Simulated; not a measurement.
Run report: CaF2, single-point calculation

System: CaF2 (3 atoms in the cell).
Method: DFT r2SCAN, scalar-relativistic, plane waves, PAW, no spin polarisation.

The structure derives from an entry of the Crystallography Open Database. Figures and captions count atoms from 1; the log counts them from 0 in places.

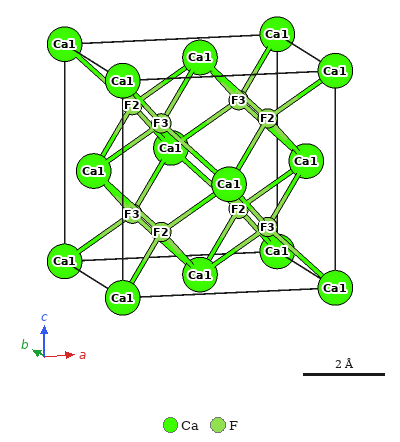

Fig. 1: The structure (ball-and-stick view of the cell 4 times as large as that of the calculation, set on its symmetry axes, seen slightly off an axis; atoms are numbered from 1 in the order of the input). An atom can appear more than once, as a periodic image. Near neighbours in the periodic cell (some may lie outside the picture): Ca has 8 F at 2.37 Å; F has 4 Ca at 2.37 Å.

Key numbers

| quantity | value |
| --- | --- |
| outcome | converged |
| space group (tolerance 0.01 Å) | Fm-3m (225) |
| electrons treated | 24 |
| free energy | −3448.1179 eV |
| Fermi energy | 6.721 eV |
| gap on the k-point mesh | 7.95 eV |
| pressure | −1.12 GPa |
| largest force (length of the vector) | under 0.001 eV/Å |
| hardware | 1 thread of Intel Xeon @ 2.50GHz (Skylake/Cascade Lake), 189 GiB of memory available, shared host |
| wall time | 4.5 s |
| peak memory | 0.43 GiB |

Input
```yaml
crystal:
  lattice:
    - [0.0, 2.73125, 2.73125]
    - [2.73125, 0.0, 2.73125]
    - [2.73125, 2.73125, 0.0]
  atoms:
    - { symbol: Ca, position: [0.0, 0.0, 0.0] }
    - { symbol: F, position: [0.25, 0.25, 0.25] }
    - { symbol: F, position: [0.75, 0.75, 0.75] }
basis:
  ecutwfc: 500
kpoints:
  mp_grid: { grid: [8, 8, 8] }
hamiltonian:
  xc: r2scan
scf:
  occupations: { method: gaussian, width: 0.05 }
output:
  forces: true
  stress: true
  eigenvalues: true
  write_density: true
  write_potential: true
  elf: true
  volumetric_format: npy
```

Run as:
```bash
dft run input.yaml --threads 1 --pin off --max-ram 2560MiB --backend cpu --events-out ev --progress --plain --runs-dir out
```

The program's output
```
Engine: dft, x86_64-unknown-linux-gnu
Pseudopotentials: kind: paw
Pseudopotential: Ca, paw, valence charge 10, recommended cutoff 500 eV (meta_gga), Ca.paw
Pseudopotential: F, paw, valence charge 7, recommended cutoff 500 eV (meta_gga), F.paw
Functional definition: r2SCAN
  parameter k0 = 0.174
  parameter k1 = 0.065
  parameter a1 = 4.9479
  exchange = r2scan_x(k0 = k0, k1 = k1, a1 = a1)
  correlation = r2scan_c
Crystal: 3 atoms, lattice volume = 40.749 Å³
Basis set: ecut = 500 eV, 1037 PW (Γ), exchange–correlation on 120×120×120 points (64 copies of the dense FFT grid, shifted against one another)
Bands: 16, of which v1, the nominal top of the filled ones, is band 12 counted from 1 (11 counted from 0)
Symmetry: 48 space group operations
Space group: Fm-3m (ITA 225), of the structure as read, at distance tolerance 3.4e-5 Å
k-points: 29 of 512
Non-local potential: Ca, projectors of the file, l = 0: 3, l = 1: 2, l = 2: 2
Non-local potential: F, projectors of the file, l = 0: 2, l = 1: 2, l = 2: 1
PAW form: soft (Blöchl's): semilocal exchange-correlation on the pseudo side does not see the compensation charge
PAW frozen core: Ca, regenerated for the run's functional (the file was generated under x = pbe(κ = 0.804, μ = 0.2195149727645171), c = pbe(β = 0.06672455060314922))
PAW frozen core: F, regenerated for the run's functional (the file was generated under x = pbe(κ = 0.804, μ = 0.2195149727645171), c = pbe(β = 0.06672455060314922))
PAW one-centre angular grid: Ca, 302 points (default); XC on 160 Gauss nodes
PAW one-centre angular grid: F, 302 points (default); XC on 160 Gauss nodes
Initial density: superposition of atomic densities (neutral atoms: chi_scale 0, normalization atom), corrected by the library's trained network
Initial wavefunctions: pseudopotential atomic-orbital guess
Functional: x = r2scan, c = r2scan; τ floored in thin density (d = 2e-4 eV/Å³)
SCF iter   1: F=—  HF=-3448.048280 eV  |F-HF|=—  |Δ(HF+E_count)|=         —  Δρ=1.01e-2  dr2=4.01e-2  dr2_τ=6.92e-2  ethr=1.77e-3  ⟨swp⟩=6.6  Hψ=2845  notcnv=0
preconditioner: auto → none  [insulator: Δε(μ)=8.240 eV  Ē_g=19.777 eV  σ=0.050 eV  W_gap=1.00  n_scr=14 (ndim 8)  ℏωp=27.3 eV  f_vac=0.116  D(μ)=0.00/eV (n_scr^D=0)  ε∞_Penn≈2.9]
SCF iter   2: F=—  HF=-3448.119136 eV  |F-HF|=—  |Δ(HF+E_count)|=   7.09e-2  Δρ=6.29e-3  dr2=5.22e-3  dr2_τ=1.52e-3  ethr=1.67e-4  ⟨swp⟩=2.7  Hψ=1163  notcnv=0
SCF iter   3: F=—  HF=-3448.117902 eV  |F-HF|=—  |Δ(HF+E_count)|=   1.23e-3  Δρ=1.79e-3  dr2=5.02e-4  dr2_τ=1.08e-4  ethr=2.18e-5  ⟨swp⟩=2.0  Hψ=842  notcnv=0
SCF iter   4: F=—  HF=-3448.117852 eV  |F-HF|=—  |Δ(HF+E_count)|=   5.06e-5  Δρ=3.98e-4  dr2=1.74e-5  dr2_τ=7.21e-6  ethr=2.09e-6  ⟨swp⟩=2.0  Hψ=671  notcnv=0
SCF iter   5: F=—  HF=-3448.117855 eV  |F-HF|=—  |Δ(HF+E_count)|=   3.53e-6  Δρ=3.57e-5  dr2=1.41e-7  dr2_τ=4.68e-8  ethr=7.23e-8  ⟨swp⟩=2.0  Hψ=771  notcnv=0
SCF iter   6: F=-3448.117855 eV  HF=-3448.117855 eV  |F-HF|=8.64e-11  |Δ(HF+E_count)|=   1.38e-7  Δρ=2.21e-6  dr2=6.30e-10  dr2_τ=1.57e-10  ethr=4.17e-10  ⟨swp⟩=8.0  Hψ=3058  notcnv=0
SCF 1 converged in 6 iterations: F = -3448.117855 eV  dr2 = 6.30e-10
  greatest PAW one-centre occupation: 0.995 electrons in one spin orbital (limit 2), on the Ca atom at site 0 (counted from 0), in its partial waves of l = 0
```

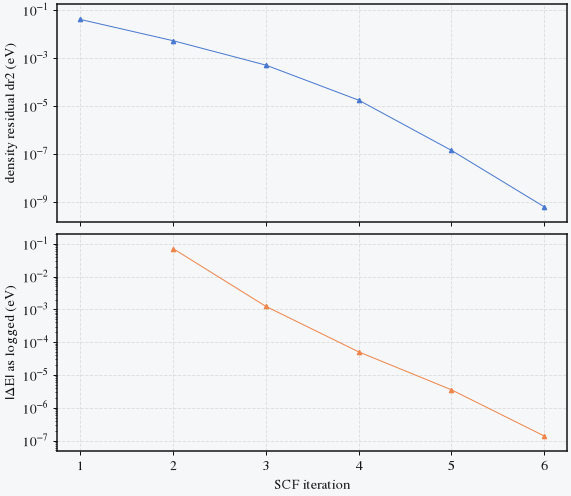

Fig. 2: Convergence of the self-consistent field: density residual dr2 and size of the energy change against the SCF iteration. The residual falls at every step.

```
SCF converged after 6 iterations
Free energy (F): -3448.117855 eV
Harris-Foulkes:  -3448.117855 eV  (|F-HF|=8.64e-11)
Internal energy: -3448.117855 eV  (E = F + TS)
E sigma→0 (E₀):  -3448.117855 eV
Fermi energy:    6.721047 eV
--- Per-component energies (eV) ---
  E_band       = -209.464963
  E_kinetic    = 696.616169
  E_local      = -1790.670369  (includes V_loc(G=0)·N_el)
  E_nonlocal   = 208.342768
  E_hartree    = 638.391238
  E_xc         = -297.384320
  E_vxc        = -429.368317  (∫ρ·V_xc dr)
  E_paw        = -1269.891133  (= ΣΔE_a)
  E_vpaw       = -200.104033  (= ΣTr[D̂ρ^β])
  E_aug_tail   = 0.002093  (compensation charges beyond the density's cutoff)
  E_vtau       = 28.934119  (kinetic-family band-sum trace: ∫τ·v_τ [+ j·A + Jᵃ·Aᵃ] dr)
  E_ewald      = -1633.240853
  E_core_change = -0.283448  (= ΣΔE_core)
  E_smearing   = -0.000000  (= −TS)
  E_closure    = -0.000000  (closes the sum)
  Σ components = -3448.117855   (vs F -3448.117855, Δ=0.00e0)
--- Forces (eV/Å), atoms counted from 1 ---
  atom   1  Ca    -0.00000000     0.00000000     0.00000000
  atom   2  F     -0.00000000    -0.00000000    -0.00000000
  atom   3  F      0.00000000     0.00000000     0.00000000
  max |Σ_I F_I| component: 3.47e-18 eV/Å
--- Stress (GPa, compression-positive) ---
       -1.116198       0.000000       0.000000
       -0.000000      -1.116198      -0.000000
        0.000000      -0.000000      -1.116198
  P = ⅓ Tr σ = -1.1162 GPa (-11.162 kbar)
--- Band table (eV; the first three rows and the last of 29) ---
  k-point 0: bands = ["-34.5056", "-18.3172", "-17.5710", "-14.5658", "-14.5658", "-14.5658", "0.6493", "0.6493", "0.6493", "2.4847", "2.4847", "2.4847", "10.6984", "12.7343", "12.7343", "14.9051"]
  k-point 1: bands = ["-34.5007", "-18.3444", "-17.6083", "-14.5719", "-14.5719", "-14.5118", "0.7190", "0.7190", "0.7742", "2.3111", "2.4147", "2.4147", "11.0930", "12.7623", "12.7623", "14.7539"]
  k-point 2: bands = ["-34.4890", "-18.3856", "-17.7272", "-14.5865", "-14.5865", "-14.3741", "0.9026", "0.9026", "1.0694", "1.9427", "2.2349", "2.2349", "11.9933", "12.8300", "12.8300", "14.5014"]
  k-point 28: bands = ["-34.4614", "-18.2460", "-18.2460", "-14.6708", "-14.2993", "-14.2993", "0.5029", "0.6138", "1.7035", "1.7035", "2.4777", "2.6502", "11.8253", "13.2978", "13.6017", "13.6017"]
```

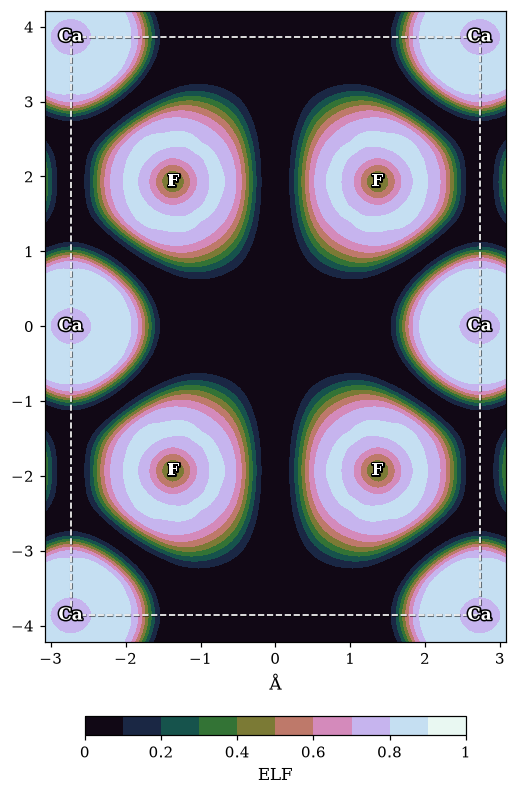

Fig. 3: Electron localisation function on the (110) plane of the conventional cell. The section cuts through Ca and F sites. Ca–F (2.37 Å): the ELF is about 0.05 at the midpoint, which marks a closed-shell, largely ionic contact. The strong features right at Ca lie inside the PAW spheres (semicore, d or f shells) and say nothing about bonding. In a PAW calculation such maps are meaningful between the atoms, not at the nuclei.

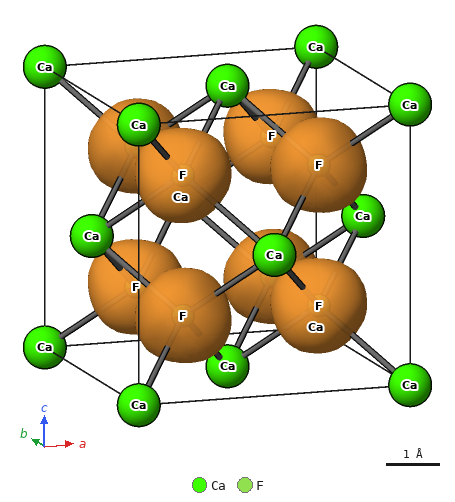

Fig. 4: Isosurface of the ELF at 0.6 (orange), seen slightly off an axis. Core shells and regions of very low density are left out. Sticks mark near contacts. The outline is the cell set on symmetry axes. Values along some short contacts: Ca–F (2.37 Å): the ELF is about 0.05 at the midpoint, as expected for ionic bonding with no shared pair.
